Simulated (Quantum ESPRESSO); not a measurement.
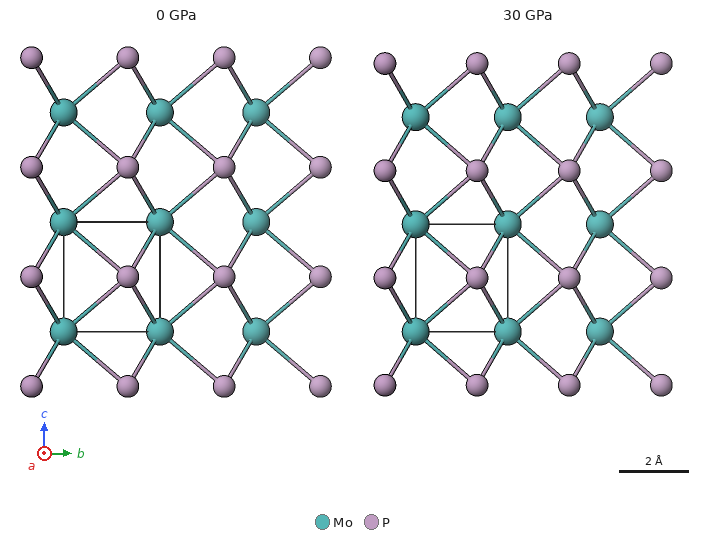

Solid MoP (set up in P-6m2), relaxed (cell and atoms) at several target pressures. The picture shows the first and the last member. A ball-and-stick model of the cell of the calculation, repeated 1 × 2 × 2 with one cell outlined, seen along the a axis.

Computed with Quantum ESPRESSO 7.5: PBE, SSSP 1.3 efficiency PBE. (plane-wave cutoff 938.8 eV; k-point mesh 10 × 10 × 8; occupations fermi-dirac; smearing width 0.05 eV; no spin polarisation)

| pressure (GPa) | volume (Å³/atom) | a (Å) | c (Å) |
| --- | --- | --- | --- |
| 0 | 14.519 | 3.241 | 3.193 |
| 2 | 14.389 | 3.229 | 3.187 |
| 5 | 14.204 | 3.212 | 3.179 |
| 10 | 13.919 | 3.186 | 3.167 |
| 20 | ? | ? | ? |
| 30 | 13.012 | 3.101 | 3.125 |

One row is withheld. What does the calculation give there?

Answer. Murnaghan's form V = V₀(1 + B′P/B₀)^(−1/B′), with V₀ = 14.519 Å³ from the row at zero pressure, fits the other rows with B₀ = 218 GPa and B′ = 4.04 (largest miss 0.002 Å³). At 20 GPa it gives 14.519 × (1 + 4.04 × 20/218)^(−1/4.04) = 13.429 Å³ per atom. The calculation gives 13.427 Å³/atom (a = 3.140 Å, c = 3.144 Å). The estimate is 0.002 Å³/atom too high. From the first member to the last: Mo–P 2.460 → 2.376 Å.

The whole series:

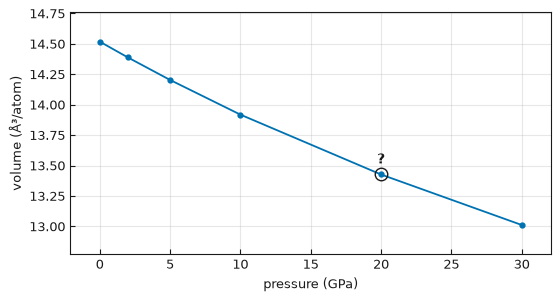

Each member starts from this one structure; whether another phase lies lower wasn't checked.

Time and hardware: 6 timed runs behind this (PBE cell relaxation; inputs of 2 atoms) needed 1.7 to 2.7 min of wall time each (median 2.1 min), on one thread of Arm Neoverse V2. Launch command: `OMP_NUM_THREADS=1 pw.x -in pw.in > pw.out`. The hosts were shared with other jobs, which can slow a run.
